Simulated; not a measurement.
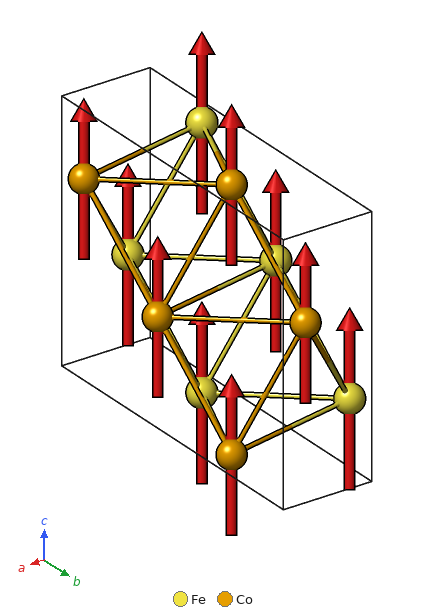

An orthographic ball-and-stick view of the structure, slightly off an axis. The simulation cell is drawn as a box. Arrows are the site magnetic moments above 0.25 μB; longer means larger, and red and blue are up and down (without spin-orbit coupling the axis itself is arbitrary).

This is the state reached for FeCo. Computed with DFT PBE, scalar-relativistic, plane waves, PAW. Settings: E_cut = 420 eV, 8×9×9 k-points, Gaussian smearing of 0.1 eV, collinear spins.

### How are the moments ordered?

Ferromagnetic (within this cell). Site moments: 3 Fe +2.4 μB and 3 Co +1.7 μB. The net spin moment of the whole cell is 12.2 μB, including what lies between the atoms and on sites without an arrow.

The initial geometry was a structure listed in the Materials Project, with elements exchanged, so it need not be a known form of the compound. The picture shows the end point of a geometry optimisation with the program, DFT PBE, scalar-relativistic, plane waves, PAW.

The PBE cell relaxation behind this (6 atoms in its input) took 4.3 min of wall time on one thread of Intel Xeon Platinum 8488C (Sapphire Rapids), with a peak memory of 0.74 GiB. The host was shared, and the program was a development build.
